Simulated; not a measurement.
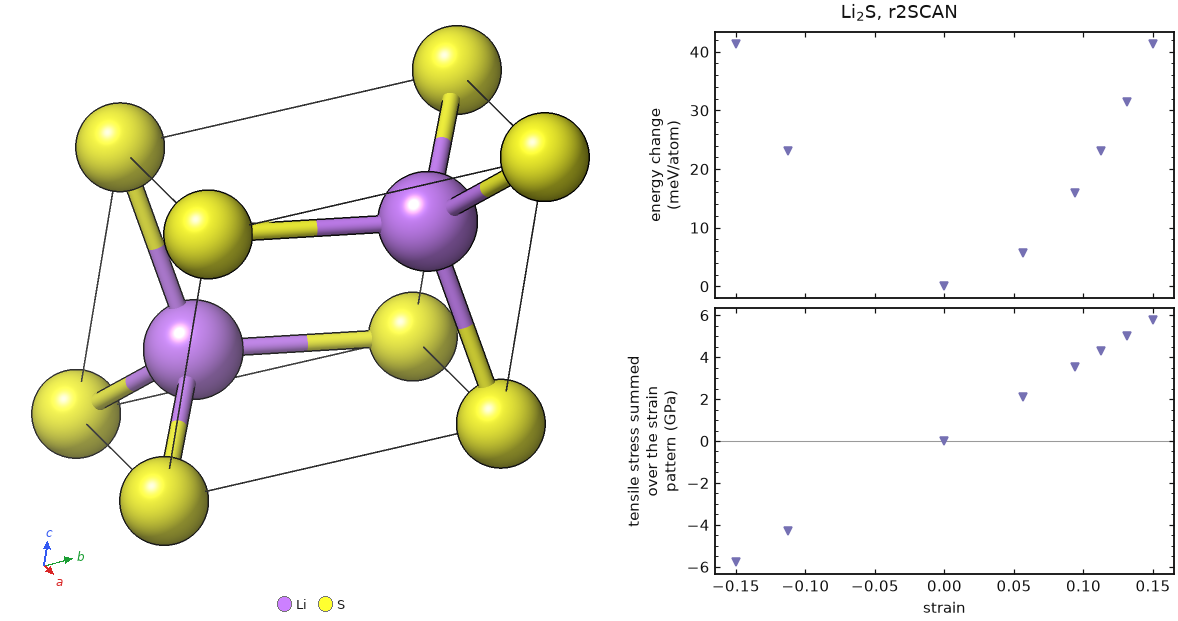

The plot gives the computed energy change and tensile stress summed over the strain pattern against strain for Li₂S, space group Fm-3m (No. 225). The cell is drawn beside the plot.

Structure:
```yaml
crystal:
  lattice:
    - [0.00000, 2.85400, 2.85400]
    - [2.85400, 0.00000, 2.85400]
    - [2.85400, 2.85400, 0.00000]
  atoms:
    - { symbol: Li, position: [0.25000, 0.25000, 0.25000] }
    - { symbol: Li, position: [0.75000, 0.75000, 0.75000] }
    - { symbol: S, position: [0.00000, 0.00000, 0.00000] }
```

How it was computed, with an electronic-structure code: homogeneous strain of a crystal along one Voigt pattern with engineering shear, fractional coordinates fixed, by plane-wave density functional theory with PAW datasets, free energies less that of the undisturbed cell; scalar-relativistic. Level: r2SCAN, no spin polarisation.

wave cutoff 500 eV; k mesh 8×8×8; occupations Gaussian; smearing width 0.05 eV; k shift (0, 0, 0) (mesh steps); start as given; strain pattern (0, 0, 0, 0, 1, 0) (xx yy zz yz xz xy with engineering shear).

The points at strain −0.1125, −0.0375, 0.075 and 0.15 follow from computed ones by symmetry.

The points at strain −0.0750, −0.0375, 0.0187, 0.0375 and 0.0750 are left out of the plot. What values does the calculation give there?

| strain | energy change (meV/atom) | tensile stress summed over the strain pattern (GPa) |
| --- | --- | --- |
| −0.0750 | 10.13 | −2.8 |
| −0.0375 | 2.52 | −1.4 |
| 0.0187 | 0.62 | 0.7 |
| 0.0375 | 2.52 | 1.4 |
| 0.0750 | 10.13 | 2.8 |

Keep in mind: reference crystal is not relaxed.

Time and hardware: 9 of the runs behind this (r2SCAN single point; inputs of 3 atoms) needed 2.3 to 6.6 s of wall time each (median 5.3 s), on one thread of Arm Neoverse V2. Launch command: `dft run input.yaml --threads 1 --pin off --max-ram 2560MiB --backend cpu --events-out ev --progress --plain --runs-dir out`. The hosts were shared, so the times are rough. The program was a development build.
